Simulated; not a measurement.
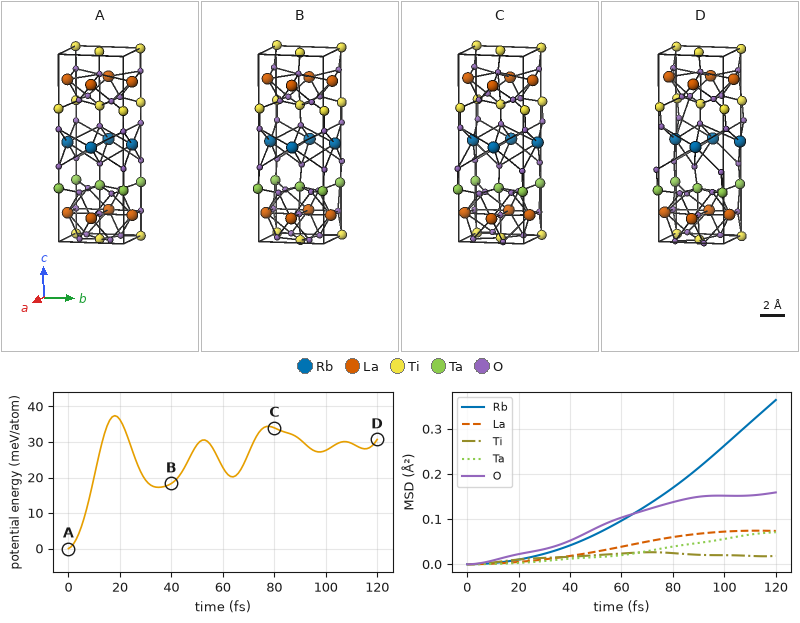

First-principles dynamics of a 32-atom cell of RbLa$_{2}$TaTi$_{2}$O$_{10}$ (set up in Cm), 120 fs long. Frames (A at 0 fs, B at 40 fs, C at 80 fs, D at 120 fs) and the history of the run. A ball-and-stick model of the simulation cell, seen slightly off an axis. Bonds to atoms that aren't drawn are left out.

Computed with DFT PBE-D3(BJ), scalar-relativistic, plane waves, PAW. Settings: plane-wave cutoff 420 eV; k-point mesh 2 × 2 × 1; Fermi-Dirac smearing 0.05 eV; low-accuracy preset; Nosé-Hoover thermostat (NVT); set temperature 700 K; time step 1 fs; thermostat time 100.0 fs.

Input
```yaml
accuracy: low
crystal:
  lattice:
    - [-5.590477, 0.0, 0.0]
    - [0.0, -5.596554, 0.0]
    - [-0.150934, 0.0, 15.80149]
  atoms:
    - { symbol: Rb, position: [0.99998, 0.5, 0.50755] }
    - { symbol: La, position: [0.993245, 0.5, 0.84251] }
    - { symbol: La, position: [0.999422, 0.5, 0.13062] }
    - { symbol: Ti, position: [0.5153, 0.5, 0.997993] }
    - { symbol: Ti, position: [0.499692, 0.5, 0.709298] }
    - { symbol: Ta, position: [0.500306, 0.5, 0.284304] }
    - { symbol: O, position: [0.510163, 0.5, 0.877582] }
    - { symbol: O, position: [0.511856, 0.5, 0.131571] }
    - { symbol: O, position: [0.2502115, 0.7495415, 0.74684] }
    - { symbol: O, position: [0.2502115, 0.2504585, 0.74684] }
    - { symbol: O, position: [0.7527205, 0.2504385, 0.253918] }
    - { symbol: O, position: [0.7527205, 0.7495615, 0.253918] }
    - { symbol: O, position: [0.500998, 0.5, 0.599795] }
    - { symbol: O, position: [0.498085, 0.5, 0.400259] }
    - { symbol: O, position: [0.7890435, 0.2626225, 0.008501] }
    - { symbol: O, position: [0.7890435, 0.7373775, 0.008501] }
    - { symbol: Rb, position: [0.49998, 0.0, 0.50755] }
    - { symbol: La, position: [0.493245, 0.0, 0.84251] }
    - { symbol: La, position: [0.499422, 0.0, 0.13062] }
    - { symbol: Ti, position: [0.0153, 0.0, 0.997993] }
    - { symbol: Ti, position: [0.999692, 0.0, 0.709298] }
    - { symbol: Ta, position: [0.000306, 0.0, 0.284304] }
    - { symbol: O, position: [0.010163, 0.0, 0.877582] }
    - { symbol: O, position: [0.011856, 0.0, 0.131571] }
    - { symbol: O, position: [0.7502115, 0.2495415, 0.74684] }
    - { symbol: O, position: [0.7502115, 0.7504585, 0.74684] }
    - { symbol: O, position: [0.2527205, 0.7504385, 0.253918] }
    - { symbol: O, position: [0.2527205, 0.2495615, 0.253918] }
    - { symbol: O, position: [0.000998, 0.0, 0.599795] }
    - { symbol: O, position: [0.998085, 0.0, 0.400259] }
    - { symbol: O, position: [0.2890435, 0.7626225, 0.008501] }
    - { symbol: O, position: [0.2890435, 0.2373775, 0.008501] }
basis:
  ecutwfc: 420.0
kpoints:
  mp_grid: { grid: [2, 2, 1] }
hamiltonian:
  xc: pbe
  dispersion: d3bj
scf:
  occupations: { method: fermi_dirac, width: 0.05 }
  lower_state_search: "off"
md:
  timestep: 1
  n_steps: 120
  ensemble: nvt_nose_hoover
  temperature: 700.0
  initial_velocities: maxwell_boltzmann
  seed: 960985
  nose_hoover: { tau: 100.0, chain_length: 5 }
```

Launched with:
```bash
dft run input.yaml --threads 2 --pin off --max-ram 5120MiB --backend cpu --events-out ev --progress --plain --runs-dir out
```

**What do the frames and curves show?**

Over the second half the temperature averages 580 K (spread ±45 K). The potential energy in the second half lies on average 28.9 meV per atom above the first frame. Root-mean-square distances from the starting positions over the second half, with the common drift of all atoms taken out: Rb 0.47 Å, O 0.38 Å, La 0.25 Å, Ta 0.22 Å, Ti 0.15 Å. The run lasts only 120 fs, too short to tell vibration from diffusion.

Limits of the set-up: the program's low-accuracy preset was used.

Run time: the PBE-D3(BJ) dynamics run behind this (32 atoms in its input) took 14 min on 2 threads of Intel Xeon Platinum 8259CL (Skylake/Cascade Lake), with a peak memory of 1.5 GiB. The host was shared, so the time is rough. The program was a development build.
